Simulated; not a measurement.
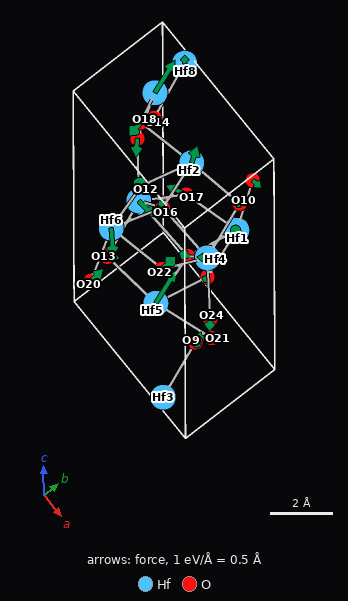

Starting geometry of crystalline HfO2 (set up in P1) with the computed forces as green arrows. Style: ball-and-stick. Shown: the cell of the calculation, slightly off an axis.

Method: DFT PBE, scalar-relativistic, plane waves, PAW. Set-up: plane-wave cutoff 420 eV; k-point mesh 2 × 2 × 2; occupations gaussian; smearing width 0.02 eV; mesh shifted by (0.5, 0.5, 0.5); no spin polarisation; atoms relaxed in a fixed cell; force threshold 0.03 eV/Å; at most 25 steps.

Q: What follows when this structure is relaxed?

A: It isn't relaxed: the largest force vector, on a Hf atom, is 2.62 eV/Å. The final displacements follow the starting forces only in part (cosine between the two patterns 0.81). The largest moves, 0.10 Å, are those of Hf and O atoms. Largest moves by element: O 0.10 Å, Hf 0.10 Å. The lattice vectors keep their values. Near-neighbour distances that change, for instance: Hf–O 2.421 → 2.267 Å, Hf–Hf 3.595 → 3.464 Å, Hf–O 2.146 → 2.267 Å, Hf–O 2.159 → 2.052 Å. Among the angles between lasting bonds that change: Hf–O–Hf 139.2° → 145.6°, Hf–O–Hf 138.5° → 133.0°, Hf–O–Hf 108.7° → 104.0°. The space group (tolerance 0.01 Å) goes from P1 (No. 1) to P2_1/c (No. 14). Over 3 accepted moves (4 points after the start) the energy falls by 34.6 meV per atom. The largest force component goes from 2.1 to 0.0054 eV/Å. 1 step only repeated the SCF at the same geometry. The run took 43 s on 8 threads of Arm Neoverse N1, with other jobs on the host, peak memory 1.3 GiB.
